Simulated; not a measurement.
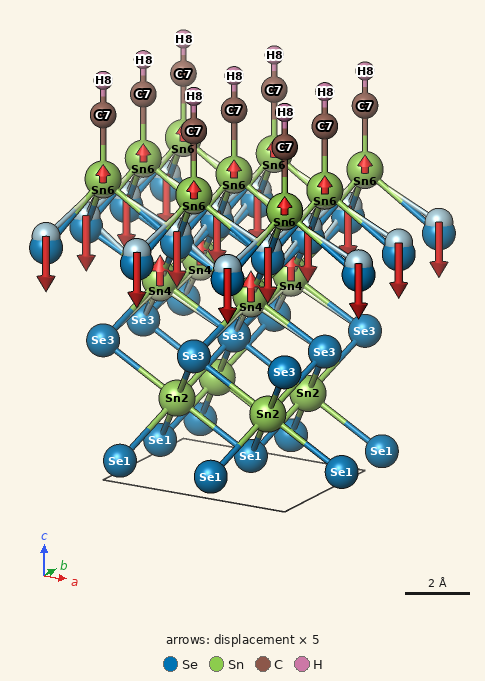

A constrained relaxation of a slab of composition Sn3HCSe3 (cut from the Fm-3m phase). The starting structure is drawn faded, the final one solid; red arrows show the displacements, 5 times their true length.

A ball-and-stick model of the 2 × 2 repeat of the cell, outlined in the plane, without the vacuum, seen slightly off an axis.

Case: CH put at a top Sn site. The slab is the (1 1 1) face of SnSe with CH on it. 3 atoms are held fixed.

Computed with DFT PBEsol, scalar-relativistic, plane waves, PAW. Set-up: plane-wave cutoff 420 eV; k-point mesh 9 × 9 × 1; occupations gaussian; smearing width 0.05 eV; collinear spin; dipole correction; atoms relaxed in a fixed cell; force threshold 0.03 eV/Å; at most 70 steps.

Question: Atoms of which element are displaced furthest, and by how much?

Answer: Selenium: up to 0.36 Å, against 0.20 Å for tin.

Question: What happened in the run?

Answer: The energy falls by 0.261 eV per cell of the calculation in 7 geometry steps. Largest force component left free by the constraints: 1.2 eV/Å at the start, 0.013 eV/Å at the end. A Se atom moves most: 0.36 Å along the normal (−c). By element the largest moves are Se 0.36 Å, Sn 0.20 Å, H 0.01 Å, C 0.01 Å. The cell stays as it was. Near-neighbour distances that change, for instance: Se–Sn 3.213 → 2.879 Å, Se–Sn 2.819 → 3.090 Å, C–Sn 2.160 → 2.029 Å, Se–Sn 2.835 → 2.944 Å. Among the angles between lasting bonds that change: Se–Sn–Se 81.7° → 93.8°, Sn–Se–Sn 81.7° → 93.8°, Se–Sn–Se 96.4° → 85.7°. Cost: 5.6 min on 2 threads of Arm Neoverse V1, with other jobs on the host, peak memory 0.98 GiB.

Limits of the set-up: the periodic images lie only 4.2 Å apart, so the values are limited by the cell's size.
